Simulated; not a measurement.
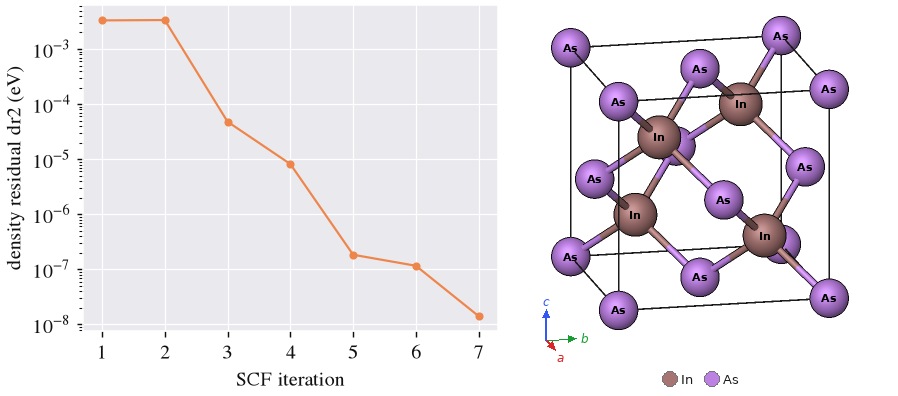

Beside the plot: the structure in its conventional cell.

The plot shows the SCF iterations of a calculation: density residual dr2. The starting density is a sum of atomic densities corrected by a trained network.

InAs (2 atoms in the cell), run with an electronic-structure code.

```
crystal:
  lattice:
    - [0.0, 2.8986121272, 2.8986121272]
    - [2.8986121272, 0.0, 2.8986121272]
    - [2.8986121272, 2.8986121272, 0.0]
  atoms:
    - { symbol: In, position: [0.75, 0.75, 0.75] }
    - { symbol: As, position: [0.0, 0.0, 0.0] }
basis:
  ecutwfc: 420
kpoints:
  mp_grid: { grid: [12, 12, 12] }
hamiltonian:
  xc: pbe
scf:
  occupations: { method: gaussian, width: 0.1 }
  mixing: { algorithm: broyden, beta: 0.95, ndim: 1, preconditioner: none }
  max_iter: 75
output:
  forces: true
  eigenvalues: true
  stress: true
```

Launched with:
```bash
dft run input.yaml --threads 1 --pin off --max-ram 2560MiB --backend cpu --events-out ev --progress --plain --runs-dir out
```

Question: Did the calculation converge?

Answer: It converged, after 7 iterations. The residual falls almost steadily, with no more than small rises or pauses.

Question: What is the residual at the start and at the end?

Answer: It starts near 3 × 10⁻³ and ends near 10⁻⁸ eV.

Question: Is anything amiss with this input?

Answer: The input holds an odd setting (mixing far too strong). The SCF closed; whether the result suffers isn't judged here.

Time and hardware: the run behind this (2 atoms in its input) needed 3.8 s of wall time on one thread of AMD EPYC 7R13 (Zen 3), with a peak memory of 0.4 GiB. The host was shared, so the time is rough. The program was a development build.
